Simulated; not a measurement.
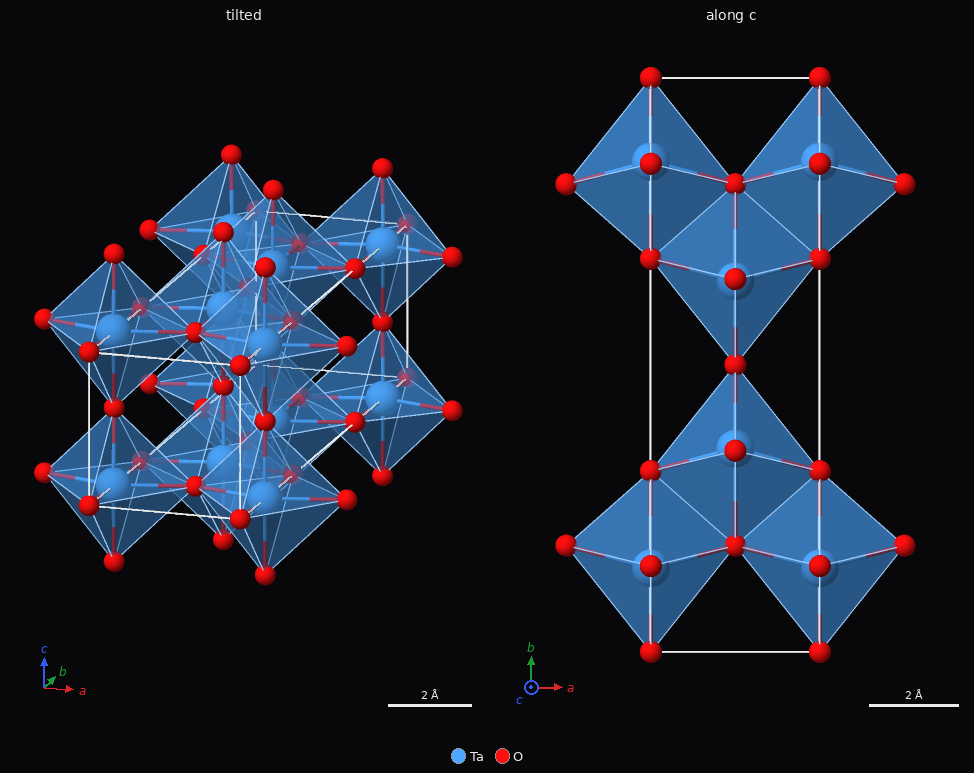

Drawn in the polyhedral manner and seen slightly off an axis and along the c axis. The frame is the conventional unit cell; atoms at its boundary are shown with their periodic copies. A few atoms beyond the faces are included.

Ta2O5, space group Cmmm (No. 65), a = 3.838 Å, b = 13.034 Å, c = 3.858 Å, α = 90.00°, β = 90.00°, γ = 90.00°. The initial geometry was a structure listed in the Materials Project. Earlier steps of the study, as a rule a relaxation of our own, may have changed the cell and positions, so they can lie some per cent off the listed ones. It went into a calculation with the program.

This one geometry was computed with an electronic-structure code (DFT, plane waves, PAW) at five levels of theory: r2SCAN, PBE, HSE06, PBE0 and PBE with spin-orbit coupling. It was relaxed beforehand with r2SCAN.

Which level gives the highest pressure at this volume, and what does that say about its equilibrium volume?

Highest: PBE (5.2 GPa) and PBE with spin-orbit coupling (4.9 GPa), which points to the largest equilibrium volume. Lowest, with the smallest volume: HSE06 (-1.0 GPa) and PBE0 (-1.0 GPa). Levels within 0.5 GPa of each other can't be told apart.

How does the band gap change with the level of theory?

PBE with spin-orbit coupling: a gap of 2.24 eV, indirect; PBE: a gap of 2.27 eV, indirect; r2SCAN: a gap of 2.69 eV, indirect; HSE06: a gap of 3.65 eV, indirect; PBE0: a gap of 4.41 eV, indirect.

Collect the results in a table.

| level | cutoff (eV) | k-mesh of the run's cell | gap (eV) | pressure (GPa) |
| --- | --- | --- | --- | --- |
| r2SCAN | 500 | 8×6×8 | 2.69 | 0.0 |
| PBE | 420 | 8×6×8 | 2.27 | 5.2 |
| HSE06 | 420 | 4×4×4 | 3.65 | -1.0 |
| PBE0 | 420 | 4×4×4 | 4.41 | -1.0 |
| PBE with spin-orbit coupling | 420 | 8×6×8 | 2.24 | 4.9 |

Gaps are taken on the k-mesh, the band path or extra points of each run.

Timing: 5 timed runs behind this (inputs of 7 atoms) took 9.9 to 90 s of wall time each (median 83 s), on 4 threads of Arm Neoverse V1. Of these: PBE band structure, 9.9 s; r2SCAN single point, 25 s; PBE0 single point, 88 s; HSE06 single point, 90 s. Launch command: `dft run input.yaml --threads 4 --pin off --max-ram 6451MiB --backend cpu --events-out ev --progress --plain --runs-dir out`. Each time covers all that its run computed. The hosts were shared, and the program was a development build.
